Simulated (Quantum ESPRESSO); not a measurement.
## AlAs: band-structure run (part 2 of 2)

The same run, continued: AlAs (P6₃mc, 4 atoms in the cell); Kohn-Sham DFT of a periodic cell, LDA, GBRV 1.5 LDA, no spin polarisation (Quantum ESPRESSO 7.5); cutoff 612.26 eV, 8×8×4 k-mesh, fermi-dirac of 0.05 eV. The structure derives from a Materials Project entry.

Geometry of the input (Å; fractional positions):
```
4.0024  0.0000  0.0000
-2.0012  3.4662  0.0000
0.0000  0.0000  6.5778
As 0.6667  0.3333  0.8753
As 0.3333  0.6667  0.3753
Al 0.6667  0.3333  0.5007
Al 0.3333  0.6667  0.0007
```

What the program printed, continued:
```
     total energy              =     -93.03455011 Ry
     estimated scf accuracy    <       0.01162258 Ry

     iteration #  3     ecut=    45.00 Ry     beta= 0.50
     Davidson diagonalization with overlap
     ethr =  7.26E-05,  avg # of iterations =  4.4

     total energy              =     -93.03460846 Ry
     estimated scf accuracy    <       0.00185988 Ry

     iteration #  4     ecut=    45.00 Ry     beta= 0.50
     Davidson diagonalization with overlap
     ethr =  1.16E-05,  avg # of iterations =  3.5

     total energy              =     -93.03472110 Ry
     estimated scf accuracy    <       0.00001248 Ry

     iteration #  5     ecut=    45.00 Ry     beta= 0.50
     Davidson diagonalization with overlap
     ethr =  7.80E-08,  avg # of iterations =  6.2

     total energy              =     -93.03474918 Ry
     estimated scf accuracy    <       0.00000142 Ry

     iteration #  6     ecut=    45.00 Ry     beta= 0.50
     Davidson diagonalization with overlap
     ethr =  8.85E-09,  avg # of iterations =  3.8

     total energy              =     -93.03474966 Ry
     estimated scf accuracy    <       0.00000010 Ry

     iteration #  7     ecut=    45.00 Ry     beta= 0.50
     Davidson diagonalization with overlap
     ethr =  6.15E-10,  avg # of iterations =  3.9

     total energy              =     -93.03474972 Ry
     estimated scf accuracy    <       0.00000002 Ry

     iteration #  8     ecut=    45.00 Ry     beta= 0.50
     Davidson diagonalization with overlap
     ethr =  9.94E-11,  avg # of iterations =  3.2

     total energy              =     -93.03474972 Ry
     estimated scf accuracy    <          2.4E-09 Ry

     iteration #  9     ecut=    45.00 Ry     beta= 0.50
     Davidson diagonalization with overlap
     ethr =  1.47E-11,  avg # of iterations =  3.6

     End of self-consistent calculation

          k = 0.0000 0.0000 0.0000 (  3087 PWs)   bands (ev):

    -7.3431  -5.9444  -1.0348   3.6900   3.6900   4.5438   4.6688   4.6688
     6.3035   6.4602   8.5862   8.5862   9.0244  10.2088

          k = 0.0000 0.0000 0.1609 (  3105 PWs)   bands (ev):

    -7.1918  -6.2319  -0.4091   3.0686   3.8092   3.8092   4.4945   4.4945
     6.5082   7.4360   8.7288   8.7288   9.0598   9.8204

          k = 0.0000 0.0000-0.3218 (  3110 PWs)   bands (ev):

    -6.7725  -6.7725   1.1199   1.1199   4.1252   4.1252   4.1252   4.1252
     7.0675   7.0676   9.1730   9.1730   9.1730   9.1730

          k = 0.0000 0.1527 0.0000 (  3124 PWs)   bands (ev):

    -7.2080  -5.8483  -0.9151   2.6231   3.4184   3.4909   4.3927   4.5254
     7.1230   7.3436   8.4889   8.9196   9.2559  10.1812

          k = 0.0000 0.1527 0.1609 (  3120 PWs)   bands (ev):

    -7.0595  -6.1246  -0.3319   2.6176   2.8298   3.5478   3.9969   4.3182
     7.2540   7.9362   8.5451   9.1309   9.2537   9.6926

          k = 0.0000 0.1527-0.3218 (  3114 PWs)   bands (ev):

    -6.6493  -6.6493   1.0560   1.0560   3.3105   3.3105   3.8965   3.8965
     7.7548   7.7548   8.9001   8.9001   9.6742   9.6742

          k = 0.0000 0.3053 0.0000 (  3160 PWs)   bands (ev):

    -6.8273  -5.6106  -0.6484   1.2066   1.8755   2.9227   3.8791   4.1773
     6.9213   7.8980   8.8226   9.3554   9.5537  10.5524

          k = 0.0000 0.3053 0.1609 (  3126 PWs)   bands (ev):

    -6.6892  -5.8465  -0.2898   1.3029   1.6489   3.0638   3.7130   3.9314
     6.7825   7.7535   8.4678   9.7996  10.2099  10.5665

          k = 0.0000 0.3053-0.3218 (  3134 PWs)   bands (ev):

    -6.3130  -6.3130   0.4866   0.4866   2.6362   2.6362   3.4496   3.4496
     7.2660   7.2660   9.0899   9.0899  10.7507  10.7507

          k = 0.0000 0.4580 0.0000 (  3144 PWs)   bands (ev):

    -6.3030  -5.4076  -0.7052   0.4673   0.8738   2.5431   3.0874   3.8664
     6.4734   7.7421   8.4734   9.2973   9.9123  11.7081

          k = 0.0000 0.4580 0.1609 (  3152 PWs)   bands (ev):

    -6.1898  -5.5597  -0.7354   0.0991   1.4760   2.6897   3.3759   3.6025
     6.4116   6.9778   8.2944   9.6268   9.9015  11.0849

          k = 0.0000 0.4580-0.3218 (  3144 PWs)   bands (ev):

    -5.8940  -5.8940  -0.4793  -0.4793   2.7505   2.7505   3.0928   3.0928
     6.6903   6.6903   8.1453   8.1453  11.3669  11.3669

          k = 0.0000-0.6107 0.0000 (  3134 PWs)   bands (ev):

    -5.9698  -5.4010  -0.8778  -0.0627   1.0830   2.4064   2.5721   3.7487
     6.3000   7.5941   8.3609   9.2163  10.4940  11.2891

          k = 0.0000-0.6107 0.1609 (  3138 PWs)   bands (ev):

    -5.8857  -5.4801  -1.0111  -0.4476   1.7283   2.5546   3.0623   3.4798
     6.4865   6.5084   8.4771   9.0191   9.8506  10.9399

          k = 0.0000-0.6107-0.3218 (  3160 PWs)   bands (ev):

    -5.6810  -5.6810  -0.9271  -0.9271   2.8991   2.8991   2.9625   2.9625
     6.4813   6.4813   7.7130   7.7130  11.4335  11.4335

          k = 0.1322 0.2290 0.0000 (  3132 PWs)   bands (ev):

    -6.9493  -5.6801  -0.7135   1.6737   2.1924   2.9761   4.0641   4.0864
     7.8537   8.0400   8.2529   9.1797   9.6265  10.1487

          k = 0.1322 0.2290 0.1609 (  3120 PWs)   bands (ev):

    -6.8074  -5.9307  -0.2574   1.7399   1.9557   2.9761   3.8183   3.8544
     7.5945   8.0085   8.9043   9.2139   9.3491  10.0230

          k = 0.1322 0.2290-0.3218 (  3122 PWs)   bands (ev):

    -6.4186  -6.4186   0.7408   0.7408   2.7804   2.7804   3.3638   3.3638
     8.1941   8.1941   8.6615   8.6615  10.0827  10.0827

          k = 0.1322 0.3817 0.0000 (  3144 PWs)   bands (ev):

    -6.4872  -5.4530  -0.5586   0.8401   1.0859   2.2027   3.4540   3.5128
     7.5451   8.2555   8.5962   9.3669   9.7431  10.6773

          k = 0.1322 0.3817 0.1609 (  3142 PWs)   bands (ev):

    -6.3630  -5.6402  -0.4628   0.5713   1.5133   2.3063   3.1974   3.6483
     7.1597   8.0656   8.5128   9.3653  10.2145  10.4244

          k = 0.1322 0.3817-0.3218 (  3156 PWs)   bands (ev):

    -6.0317  -6.0317  -0.0622  -0.0622   2.5350   2.5350   2.9391   2.9391
     7.5455   7.5455   8.8138   8.8138  10.3982  10.3982

          k = 0.1322 0.5343 0.0000 (  3133 PWs)   bands (ev):

    -5.9975  -5.3798  -0.7314   0.0949   1.0620   1.8701   2.7000   3.1923
     7.3130   7.6453   8.6736   9.6128  10.5431  11.4895

          k = 0.1322 0.5343 0.1609 (  3145 PWs)   bands (ev):

    -5.9091  -5.4696  -0.8596  -0.2802   1.5677   2.1686   2.8302   3.2262
     7.0169   7.5440   8.6578   9.0453   9.4889  11.7484

          k = 0.1322 0.5343-0.3218 (  3148 PWs)   bands (ev):

    -5.6906  -5.6906  -0.7622  -0.7622   2.2208   2.2208   3.1285   3.1285
     7.0105   7.0105   8.3229   8.3229  10.5643  10.5643

          k = 0.2644 0.4580 0.0000 (  3138 PWs)   bands (ev):

    -6.0231  -5.3609  -0.5266   0.2311   1.2244   1.2595   2.6713   2.8356
     7.2447   9.2969   9.5845   9.6054  10.2638  11.1423

          k = 0.2644 0.4580 0.1609 (  3148 PWs)   bands (ev):

    -5.9308  -5.4608  -0.6568  -0.0961   1.3135   1.9233   2.3496   3.2974
     7.7089   7.8397   9.3364   9.6015   9.8984  10.9686

          k = 0.2644 0.4580-0.3218 (  3146 PWs)   bands (ev):

    -5.7001  -5.7001  -0.5574  -0.5574   1.7293   1.7293   3.1403   3.1403
     7.4279   7.4279   9.4292   9.4292  10.3362  10.3362

          k = 0.2644 0.6107 0.0000 (  3148 PWs)   bands (ev):

    -5.6984  -5.4357  -0.4559  -0.0713   0.7506   1.7209   2.2939   2.3570
     6.8942   9.3722   9.9815  10.5540  10.8960  11.5798

          k = 0.2644 0.6107 0.1609 (  3135 PWs)   bands (ev):

    -5.6485  -5.4602  -0.6782  -0.4155   0.9104   1.9980   2.3748   2.8985
     7.4835   8.2508   8.7366   9.5461  10.8520  11.5162

          k = 0.2644 0.6107-0.3218 (  3140 PWs)   bands (ev):

    -5.5416  -5.5416  -0.7634  -0.7634   1.3747   1.3747   3.3038   3.3038
     7.2356   7.2356   9.2694   9.2694  10.3866  10.3866

     the Fermi energy is     5.4646 ev

!    total energy              =     -93.03474972 Ry
     estimated scf accuracy    <          3.4E-11 Ry
     smearing contrib. (-TS)   =      -0.00000000 Ry
     internal energy E=F+TS    =     -93.03474972 Ry

     The total energy is F=E-TS. E is the sum of the following terms:
     one-electron contribution =       7.88990443 Ry
     hartree contribution      =       3.33836154 Ry
     xc contribution           =     -70.73112382 Ry
     ewald contribution        =     -33.53189187 Ry

     convergence has been achieved in   9 iterations

     Forces acting on atoms (cartesian axes, Ry/au):

     atom    1 type  1   force =    -0.00000000    0.00000000   -0.00020353
     atom    2 type  1   force =     0.00000000    0.00000000   -0.00020353
     atom    3 type  2   force =    -0.00000000   -0.00000000    0.00020353
     atom    4 type  2   force =    -0.00000000   -0.00000000    0.00020353

     Total force =     0.000407     Total SCF correction =     0.000000

     Computing stress (Cartesian axis) and pressure

          total   stress  (Ry/bohr**3)                   (kbar)     P=      -14.07
  -0.00009548   0.00000000   0.00000000          -14.05        0.00        0.00
   0.00000000  -0.00009548   0.00000000            0.00      -14.05        0.00
   0.00000000   0.00000000  -0.00009606            0.00        0.00      -14.13

=------------------------------------------------------------------------------=
   JOB DONE.
=------------------------------------------------------------------------------=
```

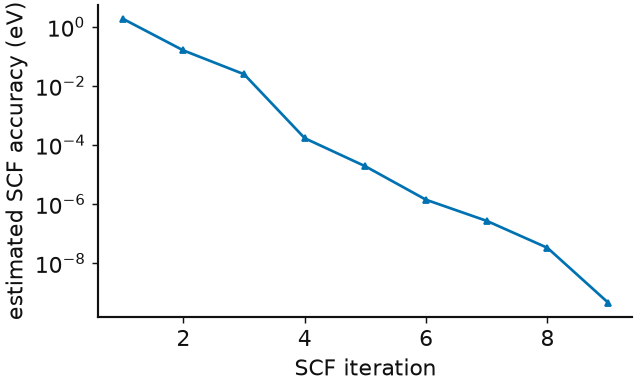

**Figure 1.** Convergence of the self-consistent field: estimated SCF accuracy against the iteration. The field takes 9 iterations in all.

Timing: the LDA band structure behind this (4 atoms in its input) needed 46 s (wall time) on 2 MPI ranks of AMD EPYC 7R43 (Zen 3). The host was shared, so the time is rough.
